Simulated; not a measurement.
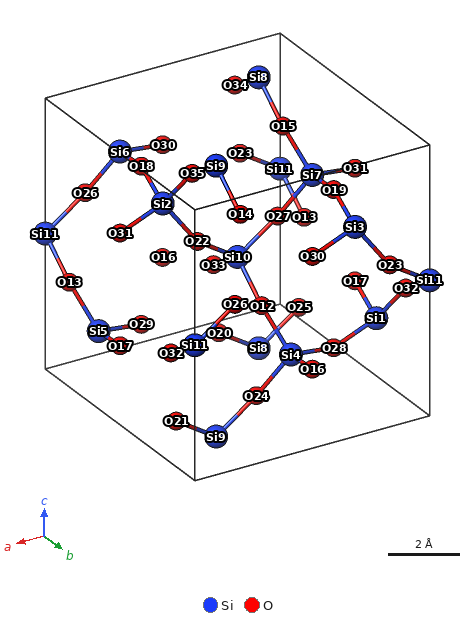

Fig. 1: The starting structure (ball-and-stick view of the cell of the calculation, seen at an oblique angle; atoms are numbered from 1 in the order of the input). An atom can appear more than once, as a periodic image.

## Geometry relaxation, with input and output: Si$_{11}$O$_{24}$ (part 1 of 3)

The run: geometry relaxation of Si$_{11}$O$_{24}$ (defect cell, 35 atoms in the cell). Method and program: DFT PBE, scalar-relativistic, plane waves, PAW, spin-polarised.

The structure derives from a Materials Project entry. It belongs to a series of runs on one base structure; here: Si vacancy (site c), charge +0, atoms relaxed at the host's cell. Figures and captions count atoms from 1; the log counts them from 0 in places.

Output:
```
Engine: dft, aarch64-unknown-linux-gnu
Pseudopotentials: kind: paw
Pseudopotential: Si, paw, valence charge 4, recommended cutoff 420 eV (normal), Si.paw
Pseudopotential: O, paw, valence charge 6, recommended cutoff 420 eV (normal), O.paw
Functional definition: PBE
  parameter kappa = 0.804
  parameter beta = 0.06672455060314922
  exchange = pbe_x(kappa = kappa, mu = beta*pi^2/3)
  correlation = pbe_c(beta = beta)
Crystal: 35 atoms, lattice volume = 504.282 Å³
Basis set: ecut = 420 eV, 9827 PW (Γ), exchange–correlation on 108×108×120 points (8 copies of the dense FFT grid, shifted against one another)
Bands: 130, of which v1, the nominal top of the filled ones, is band 94 counted from 1 (93 counted from 0)
Symmetry: 2 space group operations
Space group: C2 (ITA 5), of the structure as read, at distance tolerance 8.0e-5 Å
Magnetic group: BNS 5.13 (UNI 20), of the structure as read, at distance tolerance 8.0e-5 Å
k-points: 3 of 8 (time reversal used)
Non-local potential: Si, projectors of the file, l = 0: 2, l = 1: 2, l = 2: 2
Non-local potential: O, projectors of the file, l = 0: 2, l = 1: 2, l = 2: 1
PAW form: soft (Blöchl's): semilocal exchange-correlation on the pseudo side does not see the compensation charge
PAW one-centre angular grid: Si, 110 points (default); XC on 64 Gauss nodes
PAW one-centre angular grid: O, 110 points (default); XC on 64 Gauss nodes
Initial density: superposition of atomic densities (chi_scale 0.1, normalization cell, long waves kept (reshape's long-wave potential 0.32 eV rms))
Starting moments: Σ|m| = 2 μB on 4 of 35 sites
Initial wavefunctions: pseudopotential atomic-orbital guess
Functional: x = pbe(κ = 0.804, μ = 0.2195149727645171), c = pbe(β = 0.06672455060314922)
SCF iter   1: F=—  HF=-20655.391140 eV  |F-HF|=—  |Δ(HF+E_count)|=         —  Δρ=6.26e-2 (↑6.18e-2 ↓6.26e-2)  dr2=6.64e1  dr2_m=1.32e0  M=4.000 μB ∫|m|=4.009 μB  β_m=1.00  ethr=3.10e-3  ⟨swp⟩=7.0  Hψ=3214  notcnv=0  defer=132
preconditioner: auto → Resta (q_TF=auto, 2.315 Å⁻¹)  ε∞=2.7  [insulator: Δε(μ)=0.399 eV  Ē_g=17.159 eV  σ=0.010 eV  W_gap=1.00  n_scr=108 (ndim 8)  ℏωp=22.7 eV  f_vac=0.043  D(μ)=0.00/eV (n_scr^D=0)  ε∞_Penn≈2.7]
spin=Collinear: Resta preconditioning applied to the charge; magnetization (m = ρ↑ − ρ↓) channel mixes plain (no charge-response kernel on spin).
SCF iter   2: F=—  HF=-20639.598214 eV  |F-HF|=—  |Δ(HF+E_count)|=    1.58e1  Δρ=2.72e-2 (↑2.72e-2 ↓2.69e-2)  dr2=1.36e1  dr2_m=1.56e-2  M=4.000 μB ∫|m|=4.062 μB  β_m=1.00  ethr=3.10e-3  ⟨swp⟩=2.5  Hψ=1500  notcnv=0  defer=192
SCF iter   3: F=—  HF=-20636.799952 eV  |F-HF|=—  |Δ(HF+E_count)|=    2.80e0  Δρ=1.53e-2 (↑1.47e-2 ↓1.53e-2)  dr2=2.01e0  dr2_m=1.42e-2  M=4.000 μB ∫|m|=4.099 μB  β_m=0.30  ethr=3.10e-3  ⟨swp⟩=2.2  Hψ=1426  notcnv=0  defer=192
SCF iter   4: F=—  HF=-20636.859885 eV  |F-HF|=—  |Δ(HF+E_count)|=   5.99e-2  Δρ=6.02e-3 (↑4.61e-3 ↓6.02e-3)  dr2=5.54e-1  dr2_m=1.58e-2  M=4.000 μB ∫|m|=4.103 μB  β_m=0.30  ethr=1.07e-3  ⟨swp⟩=2.7  Hψ=1228  notcnv=0  defer=192
SCF iter   5: F=—  HF=-20636.851087 eV  |F-HF|=—  |Δ(HF+E_count)|=   8.80e-3  Δρ=2.77e-3 (↑2.75e-3 ↓2.77e-3)  dr2=1.36e-1  dr2_m=4.33e-3  M=4.000 μB ∫|m|=4.110 μB  β_m=0.30  ethr=2.95e-4  ⟨swp⟩=2.0  Hψ=764  notcnv=0  defer=192
SCF iter   6: F=—  HF=-20636.874988 eV  |F-HF|=—  |Δ(HF+E_count)|=   2.39e-2  Δρ=2.54e-3 (↑1.32e-3 ↓2.54e-3)  dr2=6.62e-2  dr2_m=5.14e-3  M=4.000 μB ∫|m|=4.118 μB  β_m=0.30  ethr=7.22e-5  ⟨swp⟩=2.2  Hψ=1084  notcnv=0  defer=192
Mixer restart at iter 6: flushing history
spin-set hold released at iteration 6 (site moments contracting): the magnetisation degrees of freedom join the quasi-Newton model from the next iteration; the mixer history was flushed
SCF iter   7: F=—  HF=-20636.897264 eV  |F-HF|=—  |Δ(HF+E_count)|=   2.23e-2  Δρ=3.81e-3 (↑9.37e-4 ↓3.81e-3)  dr2=1.06e-1  dr2_m=1.62e-2  M=4.000 μB ∫|m|=4.124 μB  β_m=0.25  ethr=3.52e-5  ⟨swp⟩=2.0  Hψ=975  notcnv=0  defer=192
SCF iter   8: F=—  HF=-20636.895648 eV  |F-HF|=—  |Δ(HF+E_count)|=   1.62e-3  Δρ=9.56e-4 (↑8.36e-4 ↓9.56e-4)  dr2=1.18e-2  dr2_m=1.05e-3  M=4.000 μB ∫|m|=4.126 μB  β_m=0.07  ethr=3.52e-5  ⟨swp⟩=2.0  Hψ=623  notcnv=0  defer=192
SCF iter   9: F=—  HF=-20636.900490 eV  |F-HF|=—  |Δ(HF+E_count)|=   4.84e-3  Δρ=7.89e-4 (↑7.19e-4 ↓7.89e-4)  dr2=7.67e-3  dr2_m=8.77e-4  M=4.000 μB ∫|m|=4.128 μB  β_m=0.18  ethr=6.27e-6  ⟨swp⟩=2.0  Hψ=702  notcnv=0  defer=192
SCF iter  10: F=—  HF=-20636.914369 eV  |F-HF|=—  |Δ(HF+E_count)|=   1.39e-2  Δρ=4.50e-4 (↑3.36e-4 ↓4.50e-4)  dr2=2.07e-3  dr2_m=2.77e-4  M=4.000 μB ∫|m|=4.137 μB  β_m=0.32  ethr=4.08e-6  ⟨swp⟩=2.5  Hψ=912  notcnv=0  defer=192
SCF iter  11: F=—  HF=-20636.918413 eV  |F-HF|=—  |Δ(HF+E_count)|=   4.04e-3  Δρ=1.38e-4 (↑5.76e-5 ↓1.38e-4)  dr2=7.59e-5  dr2_m=2.41e-5  M=4.000 μB ∫|m|=4.146 μB  β_m=0.55  ethr=1.10e-6  ⟨swp⟩=2.0  Hψ=1056  notcnv=0  defer=192
SCF iter  12: F=—  HF=-20636.918556 eV  |F-HF|=—  |Δ(HF+E_count)|=   1.43e-4  Δρ=6.69e-5 (↑1.87e-5 ↓6.69e-5)  dr2=2.96e-5  dr2_m=5.41e-6  M=4.000 μB ∫|m|=4.146 μB  β_m=0.57  ethr=4.04e-8  ⟨swp⟩=2.0  Hψ=1102  notcnv=0  defer=192
SCF iter  13: F=-20636.918557 eV  HF=-20636.918560 eV  |F-HF|=2.43e-6  |Δ(HF+E_count)|=   3.54e-6  Δρ=2.86e-5 (↑8.98e-6 ↓2.86e-5)  dr2=4.54e-6  dr2_m=1.16e-6  M=4.000 μB ∫|m|=4.146 μB  ethr=8.31e-9  ⟨swp⟩=22.2  Hψ=7949  notcnv=0
SCF 1 converged in 13 iterations: F = -20636.918557 eV  dr2 = 4.54e-6
  greatest PAW one-centre occupation: 0.887 electrons in one spin orbital (limit 2), on the O atom at site 28 (counted from 0), in its partial waves of l = 0
relax step   1: F+E_penalty+E_count = -20636.91855744 eV  Δ(F+E_penalty+E_count) = +0.000e0 eV  max|allowed force component| = 8.526e-1 eV/Å  Δτ_max = 0.0000 Å  (13 SCF iters, dr2 threshold 1.56e-5 eV, accepted)
Initial density: handed on by an earlier stage of this run
Starting moments: Σ|m| = 2 μB on 4 of 35 sites; this step starts from the density that it was given
Initial wavefunctions: those handed on with the density
iter 1 solved again at ethr=2.63e-5 eV; its pass at ethr=3.10e-3 eV (dr2=4.95e-2 eV) is discarded
SCF iter   1: F=—  HF=-20636.990322 eV  |F-HF|=—  |Δ(HF+E_count)|=         —  Δρ=4.12e-3 (↑2.50e-3 ↓4.12e-3)  dr2=5.01e-2  dr2_m=2.70e-2  M=4.000 μB ∫|m|=4.145 μB  β_m=0.30  ethr=2.63e-5  ⟨swp⟩=2.0  Hψ=2397  notcnv=0  defer=191
preconditioner: auto → Resta (q_TF=auto, 2.315 Å⁻¹)  ε∞=3.0  [insulator: Δε(μ)=0.431 eV  Ē_g=16.055 eV  σ=0.010 eV  W_gap=1.00  n_scr=108 (ndim 8)  ℏωp=22.7 eV  f_vac=0.200  D(μ)=0.00/eV (n_scr^D=0)  ε∞_Penn≈3.0]
spin=Collinear: Resta preconditioning applied to the charge; magnetization (m = ρ↑ − ρ↓) channel mixes plain (no charge-response kernel on spin).
SCF iter   2: F=—  HF=-20636.999063 eV  |F-HF|=—  |Δ(HF+E_count)|=   8.74e-3  Δρ=2.88e-3 (↑1.77e-3 ↓2.88e-3)  dr2=2.20e-2  dr2_m=1.42e-2  M=4.000 μB ∫|m|=4.145 μB  β_m=0.60  ethr=2.63e-5  ⟨swp⟩=2.0  Hψ=625  notcnv=0  defer=191
SCF iter   3: F=—  HF=-20637.017553 eV  |F-HF|=—  |Δ(HF+E_count)|=   1.85e-2  Δρ=3.05e-3 (↑5.75e-4 ↓3.05e-3)  dr2=7.36e-2  dr2_m=8.79e-3  M=4.000 μB ∫|m|=4.144 μB  β_m=0.60  ethr=1.17e-5  ⟨swp⟩=3.0  Hψ=1078  notcnv=0  defer=191
SCF iter   4: F=—  HF=-20637.013493 eV  |F-HF|=—  |Δ(HF+E_count)|=   4.06e-3  Δρ=1.26e-3 (↑2.90e-4 ↓1.26e-3)  dr2=1.23e-2  dr2_m=1.49e-3  M=4.000 μB ∫|m|=4.144 μB  β_m=0.49  ethr=1.17e-5  ⟨swp⟩=2.2  Hψ=1059  notcnv=0  defer=191
SCF iter   5: F=—  HF=-20637.012637 eV  |F-HF|=—  |Δ(HF+E_count)|=   8.56e-4  Δρ=2.54e-4 (↑8.52e-5 ↓2.54e-4)  dr2=2.35e-4  dr2_m=8.31e-5  M=4.000 μB ∫|m|=4.144 μB  β_m=0.62  ethr=6.52e-6  ⟨swp⟩=1.8  Hψ=615  notcnv=0  defer=191
iter 6 did not close the SCF: its close was put off for a magnetic moment that had not settled (scf_convergence_deferred on its scf_iter line)
SCF iter   6: F=-20637.012700 eV  HF=-20637.012702 eV  |F-HF|=1.88e-6  |Δ(HF+E_count)|=   6.44e-5  Δρ=7.95e-5 (↑3.93e-5 ↓7.95e-5)  dr2=2.26e-5  dr2_m=9.56e-6  M=4.000 μB ∫|m|=4.144 μB  β_m=0.66  ethr=2.42e-8  ⟨swp⟩=19.5  Hψ=7944  notcnv=0
SCF iter   7: F=-20637.012707 eV  HF=-20637.012709 eV  |F-HF|=1.38e-6  |Δ(HF+E_count)|=   7.00e-6  Δρ=3.70e-5 (↑1.64e-5 ↓3.70e-5)  dr2=5.79e-6  dr2_m=2.05e-6  M=4.000 μB ∫|m|=4.144 μB  ethr=1.20e-8  ⟨swp⟩=10.8  Hψ=6199  notcnv=0
SCF 2 converged in 7 iterations: F = -20637.012707 eV  dr2 = 5.79e-6
[... from here on the iterations of each SCF are left out, up to the last one ...]
relax step   2: F+E_penalty+E_count = -20637.01270730 eV  Δ(F+E_penalty+E_count) = -9.415e-2 eV  max|allowed force component| = 5.418e-1 eV/Å  Δτ_max = 0.0507 Å  (7 SCF iters, dr2 threshold 4.54e-5 eV, accepted)
preconditioner: auto → Resta (q_TF=auto, 2.315 Å⁻¹)  ε∞=3.0  [insulator: Δε(μ)=0.416 eV  Ē_g=16.000 eV  σ=0.010 eV  W_gap=1.00  n_scr=108 (ndim 8)  ℏωp=22.7 eV  f_vac=0.200  D(μ)=0.00/eV (n_scr^D=0)  ε∞_Penn≈3.0]
spin=Collinear: Resta preconditioning applied to the charge; magnetization (m = ρ↑ − ρ↓) channel mixes plain (no charge-response kernel on spin).
SCF 3 converged in 8 iterations: F = -20637.100156 eV  dr2 = 8.38e-6
relax step   3: F+E_penalty+E_count = -20637.10015603 eV  Δ(F+E_penalty+E_count) = -8.745e-2 eV  max|allowed force component| = 2.029e-1 eV/Å  Δτ_max = 0.1274 Å  (8 SCF iters, dr2 threshold 1.83e-5 eV, accepted)
preconditioner: auto → Resta (q_TF=auto, 2.315 Å⁻¹)  ε∞=3.0  [insulator: Δε(μ)=0.458 eV  Ē_g=15.955 eV  σ=0.010 eV  W_gap=1.00  n_scr=108 (ndim 8)  ℏωp=22.7 eV  f_vac=0.191  D(μ)=0.00/eV (n_scr^D=0)  ε∞_Penn≈3.0]
spin=Collinear: Resta preconditioning applied to the charge; magnetization (m = ρ↑ − ρ↓) channel mixes plain (no charge-response kernel on spin).
SCF 4 converged in 8 iterations: F = -20637.068951 eV  dr2 = 2.50e-6
relax step   4: F+E_penalty+E_count = -20637.06895106 eV  Δ(F+E_penalty+E_count) = +3.120e-2 eV  max|allowed force component| = 3.496e-1 eV/Å  Δτ_max = 0.1771 Å  (8 SCF iters, dr2 threshold 5.77e-6 eV, rejected (line search))
preconditioner: auto → Resta (q_TF=auto, 2.315 Å⁻¹)  ε∞=3.0  [insulator: Δε(μ)=0.402 eV  Ē_g=16.014 eV  σ=0.010 eV  W_gap=1.00  n_scr=108 (ndim 8)  ℏωp=22.7 eV  f_vac=0.198  D(μ)=0.00/eV (n_scr^D=0)  ε∞_Penn≈3.0]
spin=Collinear: Resta preconditioning applied to the charge; magnetization (m = ρ↑ − ρ↓) channel mixes plain (no charge-response kernel on spin).
SCF 5 converged in 10 iterations: F = -20637.138993 eV  dr2 = 1.36e-8
relax step   5: F+E_penalty+E_count = -20637.13899270 eV  Δ(F+E_penalty+E_count) = -3.884e-2 eV  max|allowed force component| = 5.831e-2 eV/Å  Δτ_max = 0.0886 Å  (10 SCF iters, accepted)
preconditioner: auto → Resta (q_TF=auto, 2.315 Å⁻¹)  ε∞=3.0  [insulator: Δε(μ)=0.438 eV  Ē_g=15.990 eV  σ=0.010 eV  W_gap=1.00  n_scr=108 (ndim 8)  ℏωp=22.7 eV  f_vac=0.197  D(μ)=0.00/eV (n_scr^D=0)  ε∞_Penn≈3.0]
spin=Collinear: Resta preconditioning applied to the charge; magnetization (m = ρ↑ − ρ↓) channel mixes plain (no charge-response kernel on spin).
SCF 6 converged in 9 iterations: F = -20637.142937 eV  dr2 = 1.04e-8
relax step   6: F+E_penalty+E_count = -20637.14293729 eV  Δ(F+E_penalty+E_count) = -3.945e-3 eV  max|allowed force component| = 2.561e-2 eV/Å  Δτ_max = 0.0259 Å  (9 SCF iters, accepted)
SCF iter   1: F=—  HF=-20637.143106 eV  |F-HF|=—  |Δ(HF+E_count)|=         —  Δρ=1.95e-3 (↑1.26e-3 ↓1.95e-3)  dr2=1.59e-2  dr2_m=4.86e-3  M=4.000 μB ∫|m|=4.141 μB  β_m=0.30  ethr=7.87e-5  ⟨swp⟩=3.0  Hψ=1562  notcnv=0  defer=191
preconditioner: auto → Resta (q_TF=auto, 2.315 Å⁻¹)  ε∞=3.0  [insulator: Δε(μ)=0.439 eV  Ē_g=15.990 eV  σ=0.010 eV  W_gap=1.00  n_scr=108 (ndim 8)  ℏωp=22.7 eV  f_vac=0.196  D(μ)=0.00/eV (n_scr^D=0)  ε∞_Penn≈3.0]
spin=Collinear: Resta preconditioning applied to the charge; magnetization (m = ρ↑ − ρ↓) channel mixes plain (no charge-response kernel on spin).
SCF iter   2: F=—  HF=-20637.143400 eV  |F-HF|=—  |Δ(HF+E_count)|=   2.94e-4  Δρ=1.37e-3 (↑9.30e-4 ↓1.37e-3)  dr2=8.48e-3  dr2_m=2.62e-3  M=4.000 μB ∫|m|=4.140 μB  β_m=0.54  ethr=8.47e-6  ⟨swp⟩=1.5  Hψ=912  notcnv=0  defer=191
SCF iter   3: F=—  HF=-20637.144843 eV  |F-HF|=—  |Δ(HF+E_count)|=   1.44e-3  Δρ=1.30e-3 (↑4.62e-4 ↓1.30e-3)  dr2=1.18e-2  dr2_m=1.65e-3  M=4.000 μB ∫|m|=4.141 μB  β_m=0.50  ethr=4.51e-6  ⟨swp⟩=2.0  Hψ=1058  notcnv=0  defer=191
SCF iter   4: F=—  HF=-20637.144194 eV  |F-HF|=—  |Δ(HF+E_count)|=   6.50e-4  Δρ=1.15e-4 (↑1.05e-4 ↓1.15e-4)  dr2=1.13e-4  dr2_m=8.94e-6  M=4.000 μB ∫|m|=4.140 μB  β_m=0.70  ethr=4.51e-6  ⟨swp⟩=2.0  Hψ=978  notcnv=0  defer=191
SCF iter   5: F=—  HF=-20637.144207 eV  |F-HF|=—  |Δ(HF+E_count)|=   1.29e-5  Δρ=6.85e-5 (↑4.46e-5 ↓6.85e-5)  dr2=4.54e-5  dr2_m=3.45e-6  M=4.000 μB ∫|m|=4.140 μB  β_m=0.65  ethr=5.99e-8  ⟨swp⟩=2.0  Hψ=1118  notcnv=0  defer=191
SCF iter   6: F=—  HF=-20637.143369 eV  |F-HF|=—  |Δ(HF+E_count)|=   8.37e-4  Δρ=3.56e-5 (↑1.24e-5 ↓3.56e-5)  dr2=1.00e-5  dr2_m=1.22e-6  M=4.000 μB ∫|m|=4.140 μB  β_m=0.65  ethr=2.42e-8  ⟨swp⟩=2.2  Hψ=975  notcnv=0  defer=191
SCF iter   7: F=—  HF=-20637.143369 eV  |F-HF|=—  |Δ(HF+E_count)|=   2.34e-7  Δρ=7.95e-6 (↑4.76e-6 ↓7.95e-6)  dr2=4.62e-7  dr2_m=7.73e-8  M=4.000 μB ∫|m|=4.140 μB  β_m=0.83  ethr=5.34e-9  ⟨swp⟩=2.5  Hψ=827  notcnv=0  defer=191
SCF iter   8: F=—  HF=-20637.143370 eV  |F-HF|=—  |Δ(HF+E_count)|=   3.25e-7  Δρ=3.80e-6 (↑3.07e-6 ↓3.80e-6)  dr2=1.83e-7  dr2_m=3.76e-9  M=4.000 μB ∫|m|=4.140 μB  β_m=0.67  ethr=5.32e-11  ⟨swp⟩=18.0  Hψ=6535  notcnv=0
SCF iter   9: F=-20637.143370 eV  HF=-20637.143370 eV  |F-HF|=1.66e-9  |Δ(HF+E_count)|=   3.15e-8  Δρ=8.75e-7 (↑7.17e-7 ↓8.75e-7)  dr2=7.02e-9  dr2_m=7.62e-10  M=4.000 μB ∫|m|=4.140 μB  ethr=5.32e-11  ⟨swp⟩=8.5  Hψ=4528  notcnv=0
SCF 7 converged in 9 iterations: F = -20637.143370 eV  dr2 = 7.02e-9
relax step   7: F+E_penalty+E_count = -20637.14336955 eV  Δ(F+E_penalty+E_count) = -4.323e-4 eV  max|allowed force component| = 1.359e-2 eV/Å  Δτ_max = 0.0213 Å  (9 SCF iters, accepted)
```

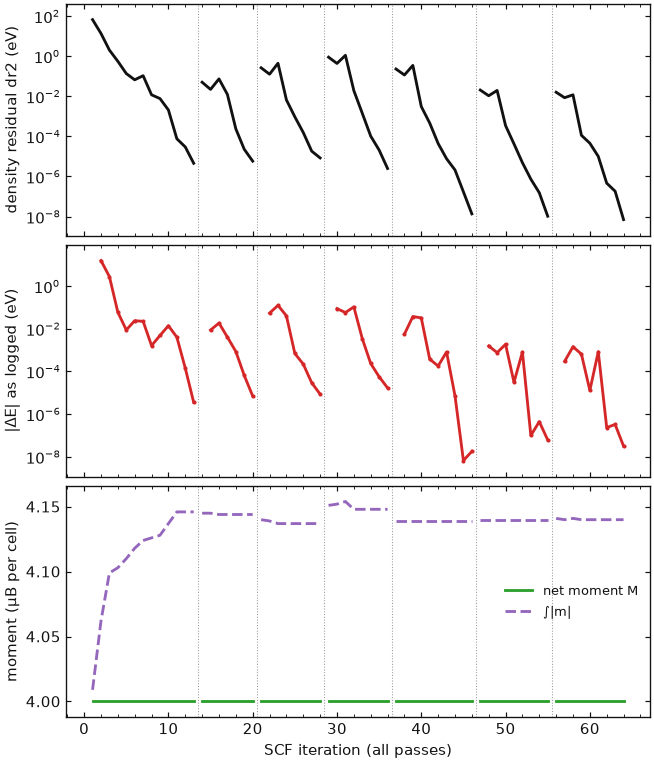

Fig. 2: Convergence of the self-consistent field: density residual dr2, size of the energy change and magnetic moment against the SCF iteration. The dotted lines part the SCF passes of the relaxation: geometry steps, rejected trials and re-solves on a re-selected basis. The 7 passes take 7 to 13 iterations each, 64 in all. The net moment stays at 4.0 μB per cell.

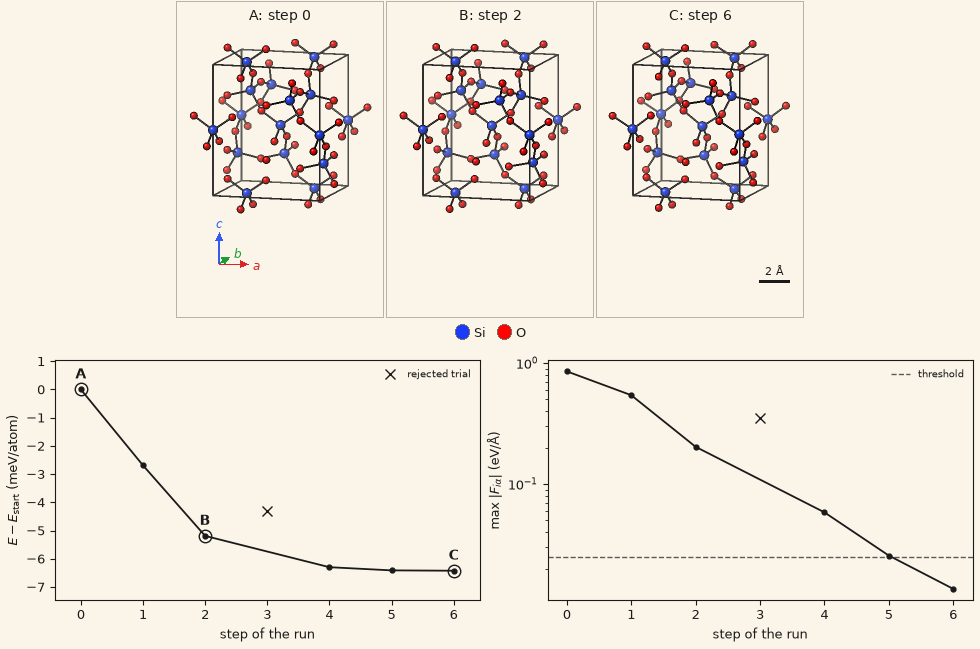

Fig. 3: Frames of the relaxation (ball-and-stick view of the cell of the calculation, with bonded neighbours outside it, seen slightly off an axis) above the curves, on which the letters mark them (the first geometry is step 0 here and step 1 in the log).

Run time: the PBE relaxation behind this (35 atoms in its input) took 2.8 min (wall time) on 4 threads of Arm Neoverse V1, with a peak memory of 1.5 GiB. Launch command: `dft run input.yaml --threads 4 --pin off --max-ram 10240MiB --backend cpu --events-out ev --progress --plain --runs-dir out`. The machine was shared, so the time is rough. The program was a development build.
